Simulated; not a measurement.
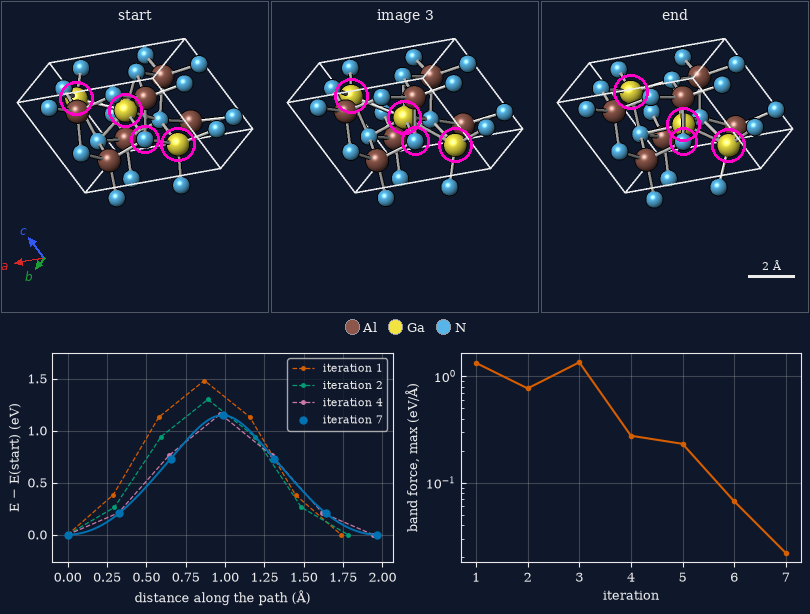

NEB run on a defect cell of composition Al6Ga3N8 (17 atoms in the cell). Images are numbered from 0 (start) to 6 (end). The plot follows the band through its iterations. The picture is a ball-and-stick view of the reduced simulation cell (origin moved), seen from a free direction. The atoms that move most are ringed. Lengths and directions refer to the drawn axes. Bonds to atoms that aren't drawn are left out.

All numbers below come from DFT PBE, scalar-relativistic, plane waves, PAW.

Input
```yaml
crystal:
  lattice:
    - [-4.4386454926, 4.4386454926, 0.0]
    - [0.0, 4.4386454926, -4.4386454926]
    - [-4.4386454926, 0.0, -4.4386454926]
  atoms:
    - { symbol: Al, position: [-0.0296334839, 0.4819330927, 0.521502954] }
    - { symbol: Al, position: [0.5130037124, 0.0176202115, -0.0301289874] }
    - { symbol: Al, position: [-0.0305694493, 0.0259048182, 0.5181408893] }
    - { symbol: Al, position: [0.510859274, 0.4892881161, -0.0256482271] }
    - { symbol: Al, position: [0.0090398323, 0.4796640752, 0.0269579166] }
    - { symbol: Al, position: [0.4888923957, 0.0037494231, 0.4960620101] }
    - { symbol: Ga, position: [0.652533652, 0.4528927979, 0.4419317265] }
    - { symbol: Ga, position: [-0.0051447465, -0.0014143212, 0.000408488] }
    - { symbol: "N", position: [0.6068414972, 0.1199496981, 0.62172743] }
    - { symbol: "N", position: [0.1469837176, 0.6174895801, 0.1430575764] }
    - { symbol: "N", position: [0.6086253735, 0.6449236643, 0.6275664257] }
    - { symbol: "N", position: [0.1469639385, 0.0908436121, 0.1378571502] }
    - { symbol: "N", position: [0.056062256, 0.639687144, 0.6608019953] }
    - { symbol: "N", position: [0.6180903708, 0.124925107, 0.1219142251] }
    - { symbol: "N", position: [0.6401507869, 0.6467742624, 0.0537620358] }
    - { symbol: "N", position: [0.1259598018, 0.1179970418, 0.6329649102] }
    - { symbol: Ga, position: [0.2914740751, 0.6942904747, 0.3212298411] }
basis:
  ecutwfc: 420
  xc_grid: 2
kpoints:
  mp_grid: { grid: [2, 2, 2], shift: [0.0, 0.0, 0.0] }
hamiltonian:
  xc: pbe
scf:
  occupations: { method: gaussian, width: 0.02 }
output:
  forces: true
neb:
  images: 5
  f_tol: 0.05
  max_iterations: 70
  order_check: false
  final_atoms:
    - { symbol: Al, position: [-0.0004949365, 0.4698710126, 0.5176202115] }
    - { symbol: Al, position: [0.5261974373, 0.021502954, -0.0180669073] }
    - { symbol: Al, position: [-0.0134762583, 0.0181408893, 0.5259048182] }
    - { symbol: Al, position: [0.5255008371, 0.4743517729, -0.0107118839] }
    - { symbol: Al, position: [-0.0156618241, 0.5269579166, -0.0203359248] }
    - { symbol: Al, position: [0.5112961711, -0.0039379899, 0.5037494231] }
    - { symbol: Ga, position: [0.5061505796, 0.500408488, 0.4985856788] }
    - { symbol: Ga, position: [-0.0473581763, -0.0580682735, -0.0471072021] }
    - { symbol: "N", position: [0.6230782462, 0.1329649102, 0.6179970418] }
    - { symbol: "N", position: [0.1593129149, 0.5537620358, 0.1467742624] }
    - { symbol: "N", position: [0.6350702971, 0.6219142251, 0.624925107] }
    - { symbol: "N", position: [0.1434486047, 0.1608019953, 0.139687144] }
    - { symbol: "N", position: [0.1243352993, 0.6378571502, 0.5908436121] }
    - { symbol: "N", position: [0.6188845366, 0.1275664257, 0.1449236643] }
    - { symbol: "N", position: [0.5924691258, 0.6430575764, 0.1174895801] }
    - { symbol: "N", position: [0.1514813746, 0.12172743, 0.6199496981] }
    - { symbol: Ga, position: [0.1930056091, 0.8212298411, 0.1942904747] }
```

Launched with:
```bash
dft run input.yaml --threads 4 --pin off --max-ram 10240MiB --backend cpu --events-out ev --progress --plain --runs-dir out
```

### How did the profile develop, and is the result final?

The run is converged, with reservations. The band converged in 7 iterations. The largest component of the band force went from 1.3 to 0.022 eV/Å. The climbing image converged on the top of the path. Its curvatures weren't checked. The first iteration put the highest image at 1.48 eV. The two ends have the same energy, and the highest point, image 3, lies 1.15 eV above the start.

Limits of the set-up: the cell has an odd number of electrons but was run without spin polarisation; the k-point mesh may be coarse for a cell with partly filled bands; the periodic images lie only 6.3 Å apart, so the values are limited by the cell's size.

Cost: the PBE path search behind this (17 atoms in its input) took 2 min on 4 threads of Arm Neoverse N1, with a peak memory of 1.1 GiB. The host was shared with other jobs. The program was a development build.
